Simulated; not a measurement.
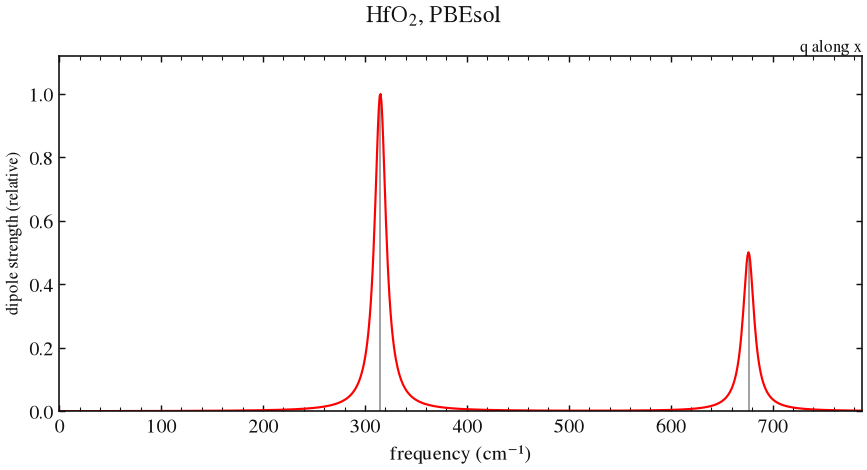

Calculation: optical phonons of an insulator on the approach to the zone centre along x, y and z with the field of polar modes, imaginary frequencies are negative; plane waves with PAW datasets. Level: PBEsol, no spin polarisation.

wave cutoff 420 eV; k mesh 8×8×8; occupations fixed; pressure 25 GPa.

The given structure:
```yaml
crystal:
  lattice:
    - [0.00000, 2.45561, 2.45561]
    - [2.45561, 0.00000, 2.45561]
    - [2.45561, 2.45561, 0.00000]
  atoms:
    - { symbol: Hf, position: [0.00000, 0.00000, 0.00000] }
    - { symbol: O, position: [0.25000, 0.25000, 0.25000] }
    - { symbol: O, position: [0.75000, 0.75000, 0.75000] }
```

**Figure.** Polar optical modes, transverse and longitudinal, approaching the zone centre along x for HfO₂, space group Fm-3m (No. 225). Lines are broadened by Lorentzians of 14 cm⁻¹ full width; the spectrum is scaled to its strongest line.

The transverse (TO, twofold) lines lie at 315.1 and the longitudinal (LO) ones at 676.4 cm⁻¹, the same along x, y and z by the cubic symmetry.

Input of the run:
```
crystal:
  lattice:
    - [0.0, 2.4556082625, 2.4556082625]
    - [2.4556082625, 0.0, 2.4556082625]
    - [2.4556082625, 2.4556082625, 0.0]
  atoms:
    - { symbol: Hf, position: [0.0, 0.0, 0.0] }
    - { symbol: O, position: [0.25, 0.25, 0.25] }
    - { symbol: O, position: [0.75, 0.75, 0.75] }
basis:
  ecutwfc: 420
kpoints:
  mp_grid: { grid: [8, 8, 8] }
hamiltonian:
  xc: pbesol
scf:
  occupations: { method: fixed }
output:
  eigenvalues: true
phonons:
  method: dfpt
  dielectric: true
  rigid_motions: translations
  eigenvectors: true
```

Launched with:
```bash
dft run input.yaml --threads 1 --pin off --max-ram 3072MiB --backend cpu --events-out ev --progress --plain --runs-dir out
```

Cost: the PBEsol phonon run behind this took 11 s on one thread of AMD EPYC 9R45 (Zen 5), with a peak memory of 0.63 GiB. The host was shared, and the program was a development build.
